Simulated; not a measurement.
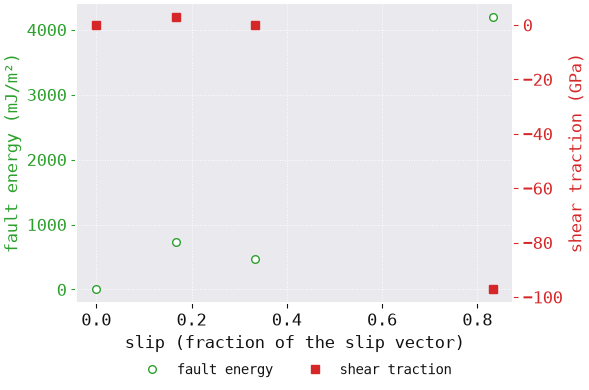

The plot gives the computed fault energy and shear traction against slip for Ge₂Sb₂Te₅, space group P-3m1 (No. 164).

Starting cell:
```xyz
9
Lattice="-4.2017 0.0000 0.0000 -2.1009 -3.6388 0.0000 0.0000 0.0000 17.1061" Properties=species:S:1:pos:R:3 pbc="T T T"
Ge   -6.3026   -3.6388    2.9133
Ge    0.0000    0.0000    8.4520
Sb   -2.1009   -1.2129   16.2319
Sb   -4.2017   -2.4259   12.2395
Te    0.0000    0.0000   14.2357
Te   -2.1009   -1.2129   10.4904
Te   -4.2017   -2.4259    0.8748
Te   -2.1009   -1.2129    4.3258
Te   -4.2017   -2.4259    7.0395
```

Computed with an electronic-structure code: rigid slide of a crystal across a plane by tilting cell vector c, one fault a cell, unrelaxed, by plane-wave density functional theory with PAW datasets, free energies less that of the undisturbed cell; scalar-relativistic. Level: PBEsol, no spin polarisation.

wave cutoff 420 eV; k mesh 11×11×3; occupations Gaussian; smearing width 0.15 eV; k shift (0, 0, 0) (mesh steps); start relaxed; height of the cut 0 (fraction of cell vector c); slip vector (1, 1) (multiples of cell vectors a and b).

The points at slip 0.5000 and 0.6667 are left out of the plot. What values does the calculation give there?

```
slip (fraction of the slip vector)  fault energy (mJ/m²)  shear traction (GPa)
                            0.5000                4298.7                    95
                            0.6667               18043.4                     0
```

Keep in mind: atoms far too close at some points of the scan.

Time and hardware: 6 of the runs behind this (PBEsol single point; inputs of 9 atoms) took 27 to 98 s of wall time each (median 94 s), on 2 threads of Intel Xeon Platinum 8375C (Ice Lake). Launch command: `dft run input.yaml --threads 2 --pin off --max-ram 5120MiB --backend cpu --events-out ev --progress --plain --runs-dir out`. The hosts were shared, and the program was a development build.
